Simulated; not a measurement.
## Electronic structure of Ni in real space

```
Ni
1.0
    -3.51852   -3.51852    0.00000
     0.00000   -3.51852    3.51852
    -3.51852    0.00000    3.51852
Ni
8
Direct
  0.50000 0.00000 0.00000
  0.00000 0.00000 0.00000
  0.50000 0.50000 0.00000
  0.00000 0.50000 0.00000
  0.50000 0.00000 0.50000
  0.00000 0.00000 0.50000
  0.50000 0.50000 0.50000
  0.00000 0.50000 0.50000
```

Space group Fm-3m; spin-polarised.

Theory: DFT PBE, scalar-relativistic, plane waves, PAW.

The density is the valence pseudo-density of a PAW calculation; it isn't the true density close to the nuclei.

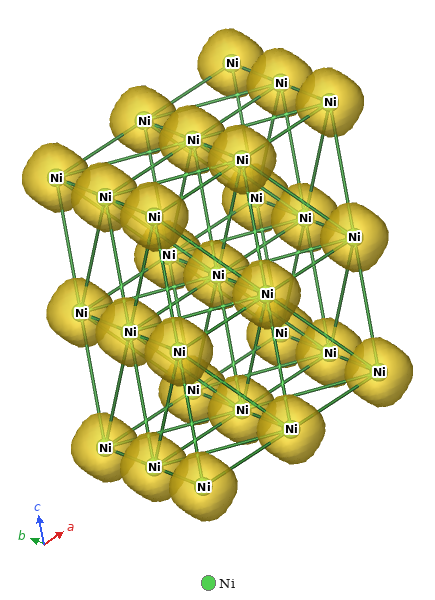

Figure 1. Isosurface of the magnetisation density (up minus down) at +0.2 e/Å³ (yellow), seen slightly off an axis. Sticks mark near contacts.

### Where is the spin, and how is it ordered?

The largest spin moments sit on Ni: +0.6 μB (×8) in one cell of 8 atoms: parallel main moments (a ferromagnetic arrangement) in this solution. The cell of the calculation (8 atoms) carries 4.9 μB of net spin moment.

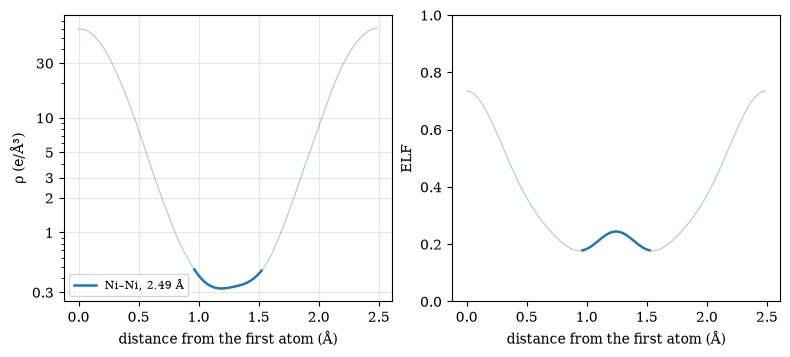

Figure 2. Valence electron density and ELF along straight lines between neighbouring atoms. Thin, pale parts lie inside the atomic spheres.

### What can be read from the curves?

Ni–Ni (2.49 Å): the density is about 0.33 e/Å³ at the midpoint; the ELF is about 0.25 at the midpoint; no localised pair shows between them.

### Does the calculation give a band gap?

It is metallic or semimetallic at this level of theory: no gap opens.

The PBE single point behind this (8 atoms in its input) took 33 s on 2 threads of Arm Neoverse V2, with a peak memory of 0.66 GiB. Command: `dft run input.yaml --threads 2 --pin off --max-ram 5120MiB --backend cpu --events-out ev --progress --plain --runs-dir out`. The host was shared, so the time is rough. The program was a development build.
